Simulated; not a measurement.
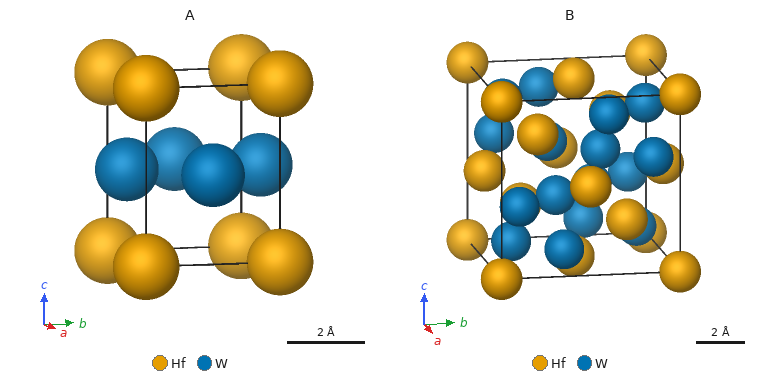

Two structures of HfW₂, each relaxed to rest (conventional cells in solid outline, small ones repeated, not to one scale). Method: DFT PBE, scalar-relativistic, plane waves, PAW, without spin polarisation.

### What are the two structures?

A: 3 atoms a cell on a primitive tetragonal lattice, P4/mmm. B: cubic Laves phase (C15, MgCu₂ type), Fd-3m.

### Compare their energies: which is lower?

B is lower, by 946 meV/atom at this level of theory (energies at zero smearing). Volumes: A 21.0, B 18.4 Å³/atom.

One or both may be structure types tried for this composition rather than known phases.

Run times: of two timed runs behind this, the shorter needed 87 s of wall time and the longer 2.5 min, on one thread of Arm Neoverse N1 or Arm Neoverse V1. Shared hosts; development build.
